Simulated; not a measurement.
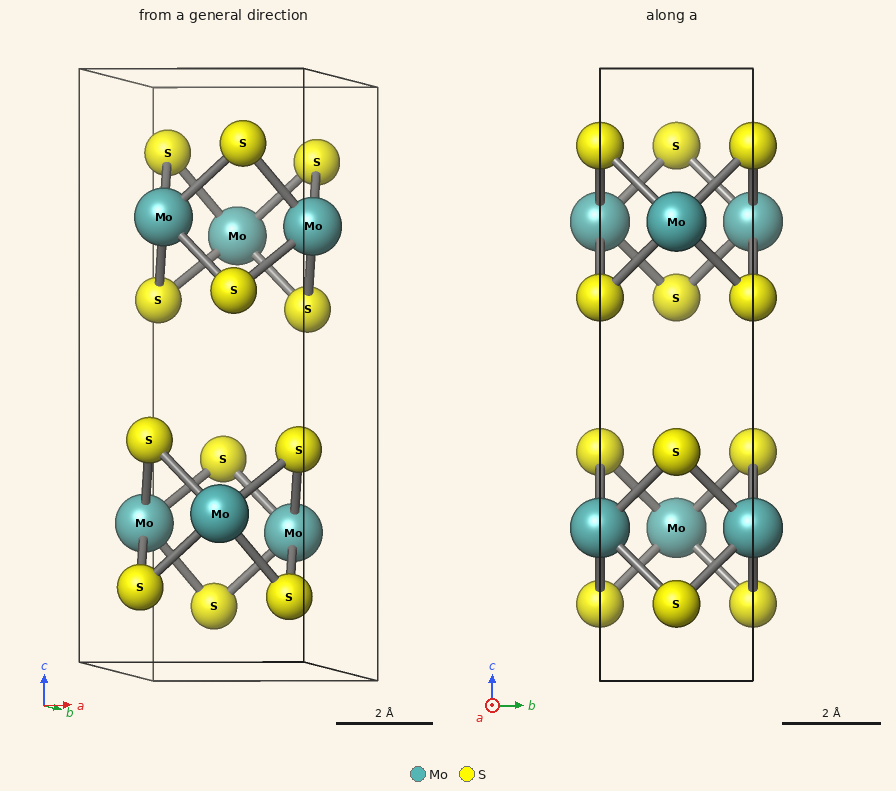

Figure: ball-and-stick view from a general direction and along the a axis. The outline marks the conventional unit cell.

What is the chemical formula?

Answer. MoS$_{2}$. The cell holds 4 Mo, 8 S, counting shared atoms by their share.

Lattice type?

Answer. Base-centred monoclinic.

State the space group and its number.

Answer. C2/m (No. 12), with Mo on 4i, S on 4i and S on 4i.

What is the topology of the bonding, in broad terms?

Answer. The contacts within bonding distance build MoS2 layers parallel to (001).

The initial geometry was a structure as deposited in the Crystallography Open Database. The cell was then strained or its atoms displaced on purpose. The program was used for an electronic-structure calculation on it.

A run of the PBEsol single point behind this (6 atoms in its input) took 4.7 s (wall time) on 2 threads of Arm Neoverse V2, with a peak memory of 0.46 GiB. The host was shared with other jobs. The program was a development build.
